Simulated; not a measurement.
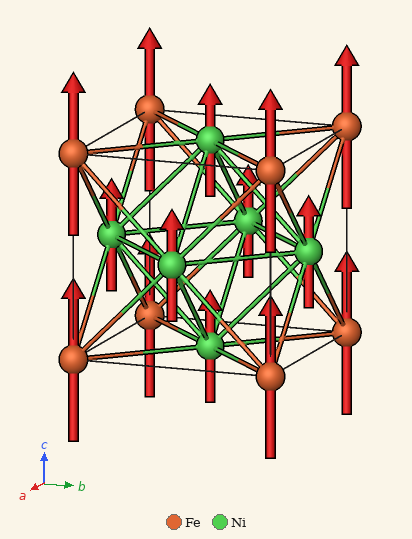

The structure above is drawn in ball-and-stick style and viewed slightly off an axis. The simulation cell is drawn as a box. Arrows are the site magnetic moments above 0.25 μB; longer means larger, and red and blue are up and down (without spin-orbit coupling the axis itself is arbitrary).

This is the state reached for FeNi₃. The numbers come from DFT PBE, scalar-relativistic, plane waves, PAW, using plane waves up to 420 eV, the zone sampled with 12×12×12 points, Gaussian smearing of 0.1 eV, collinear spins.

What order do the moments form, and how large are they?

Answer. Ferromagnetic (within this cell). Site moments: 1 Fe +3.1 μB and 3 Ni +0.7 μB. The net spin moment of the whole cell is 5.1 μB.

The structure comes from a structure listed in the Materials Project. The cell was then strained or its atoms displaced on purpose. A calculation with the program used it as input.

At this level of theory the cell isn't at rest (stretched, at -22 GPa), so its distances can differ from those at equilibrium, the more so the softer the solid, and its magnetic state may change on relaxation.

The PBE single point behind this (4 atoms in its input) took 37 s on one thread (processor not recorded). The program was a development build.
